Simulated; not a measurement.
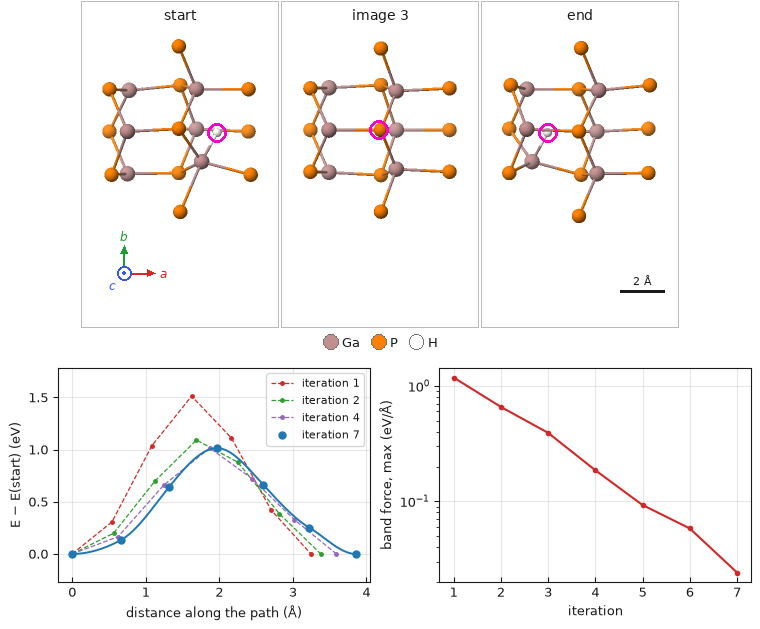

A nudged-elastic-band calculation for a defect cell of composition Ga₆P₆H (cell charge −1) (13 atoms in the cell). Images are numbered from 0 (start) to 6 (end). The plot follows the band through its iterations. A ball-and-stick model of the atoms within 4.6 Å of the middle of the path, seen along the c axis. The moving atom is ringed, with any periodic copies. Bonds to atoms that aren't drawn are left out.

Theory: DFT PBE, scalar-relativistic, plane waves, PAW.

Input
```yaml
crystal:
  lattice:
    - [0.0, 0.0, 6.3938253833]
    - [-5.8216461941, -3.3611289973, 0.0]
    - [5.8216461941, -3.3611289973, 0.0]
  atoms:
    - { symbol: Ga, position: [0.4974396521, 0.3336704969, 0.315603117] }
    - { symbol: Ga, position: [0.4974307907, 1.0180772228, 0.6844040078] }
    - { symbol: Ga, position: [0.5345606795, 0.7615419996, -7.5272e-06] }
    - { symbol: Ga, position: [1.0139688164, 0.3245627671, 1.0000021291] }
    - { symbol: Ga, position: [1.0016774001, 0.9994932664, 0.3335426638] }
    - { symbol: Ga, position: [1.0016853087, 0.6659581515, 0.6664620274] }
    - { symbol: P, position: [0.8723225999, 0.3329961697, 0.3335867527] }
    - { symbol: P, position: [0.8723133626, 0.9994132415, 0.6664248524] }
    - { symbol: P, position: [0.8875874489, 0.6578379986, -2.1291e-06] }
    - { symbol: P, position: [0.3815137304, 0.3645696026, 1.0000079759] }
    - { symbol: P, position: [0.3710960788, 1.0209589726, 0.349299775] }
    - { symbol: P, position: [0.371103452, 0.6716647418, 0.6506979272] }
    - { symbol: H, position: [0.6469019547, -0.0090324244, -4.96687e-05] }
total_charge: -1
basis:
  ecutwfc: 420
  xc_grid: 2
kpoints:
  mp_grid: { grid: [2, 3, 3], shift: [0.5, 0.0, 0.0] }
hamiltonian:
  xc: pbe
scf:
  occupations: { method: gaussian, width: 0.02 }
output:
  forces: true
neb:
  images: 5
  f_tol: 0.05
  max_iterations: 70
  order_check: false
  final_atoms:
    - { symbol: Ga, position: [0.5139688164, 0.324560638, 0.3245627671] }
    - { symbol: Ga, position: [0.5016853087, 0.999496124, 0.6659581515] }
    - { symbol: Ga, position: [0.5016774001, 0.6659506026, -0.0005067336] }
    - { symbol: Ga, position: [0.9974307907, 0.333673215, 1.0180772228] }
    - { symbol: Ga, position: [0.9974396521, 1.0180673799, 0.3336704969] }
    - { symbol: Ga, position: [1.0345606795, 0.7615495268, 0.7615419996] }
    - { symbol: P, position: [0.8815137304, 0.3645616267, 0.3645696026] }
    - { symbol: P, position: [0.871103452, 1.0209668146, 0.6716647418] }
    - { symbol: P, position: [0.8710960788, 0.6716591976, 0.0209589726] }
    - { symbol: P, position: [0.3723133626, 0.332988389, 0.9994132415] }
    - { symbol: P, position: [0.3723225999, 0.999409417, 0.3329961697] }
    - { symbol: P, position: [0.3875874489, 0.6578401278, 0.6578379986] }
    - { symbol: H, position: [0.1469019547, -0.0089827558, -0.0090324244] }
```

Command:
```bash
dft run input.yaml --threads 4 --pin off --max-ram 10240MiB --backend cpu --events-out ev --progress --plain --runs-dir out
```

**How did the profile develop, and is the result final?**

The run is converged, with reservations. The band converged in 7 iterations. The largest component of the band force went from 1.2 to 0.024 eV/Å. The climbing image converged on the top of the path. Its curvatures weren't checked. The first iteration put the highest image at 1.51 eV. The barrier is about 1.01 eV in both directions, with image 3 at the top; the ends have the same energy.

Limits of the set-up: the periodic images lie only 6.4 Å apart, so the values are limited by the cell's size; the cell is charged, on a uniform background, and energies carry no finite-size correction.

Cost: 3.1 min on 4 threads of Arm Neoverse V2, on a shared host, peak memory 1.3 GiB.
